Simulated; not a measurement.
Input file:

```
crystal:
  lattice:
    - [-4.5370201173, 4.5370201173, 2.1061448736]
    - [4.5370201173, -4.5370201173, 2.1061448736]
    - [4.5370201173, 4.5370201173, -2.1061448736]
  atoms:
    - { symbol: Bi, position: [0.1456555, 0.3543445, 0.5] }
    - { symbol: Bi, position: [0.8543445, 0.6456555, 0.5] }
    - { symbol: Bi, position: [0.6456555, 0.1456555, 0.791311] }
    - { symbol: Bi, position: [0.3543445, 0.8543445, 0.208689] }
hamiltonian:
  xc: pbesol
  pseudopotentials: { kind: paw }
kpoints:
  mp_grid: { grid: [7, 7, 7] }
scf:
  occupations: { method: fermi_dirac, width: 0.05 }
output:
  forces: true
  stress: true
  eigenvalues: true
  write_density: true
  write_potential: true
  elf: true
  volumetric_format: npy
```

Launched as:

```sh
dft run input.yaml --threads 2 --pin off --max-ram 5632MiB --backend cpu --events-out ev --progress --plain --runs-dir out
```

Below, planes, directions and counts refer to the conventional cell (a = 9.07 Å, b = 9.07 Å, c = 4.21 Å, α = 90.00°, β = 90.00°, γ = 90.00°).

Space group I4/mcm; a cell that goes back to a database of computed crystals (as listed there, or changed since), not necessarily the ambient phase; computed pressure about −4 GPa in this cell.

Computed with an electronic-structure code, Kohn-Sham DFT of a periodic cell, PBEsol, built-in PAW.

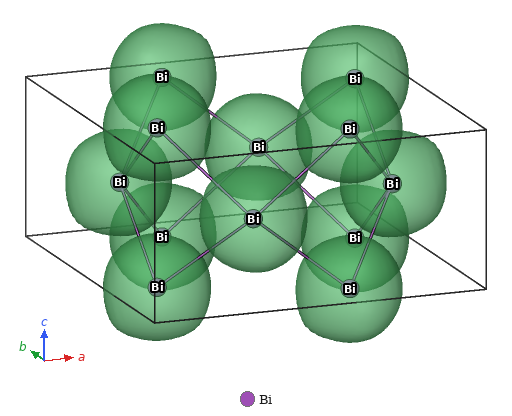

Bi. Isosurface of the valence electron density at 0.2 e/Å³ (green), seen slightly off an axis. Sticks mark near contacts.

In a PAW calculation such maps are meaningful between the atoms, not at the nuclei.

Q: Which contacts does the surface bridge?

A: At this value the density breaks into separate islands; it holds about 85 % of the electrons treated as valence (semicore included). It bridges none of the near contacts. It is pinched off along the sampled Bi–Bi (3.38 Å) contacts. On the grid the lowest density along these lines, outside the cores, is 0.17 e/Å³ (Bi–Bi, 3.38 Å).

Q: Does the calculation give a band gap?

A: It is metallic or semimetallic at this level of theory: no gap opens.
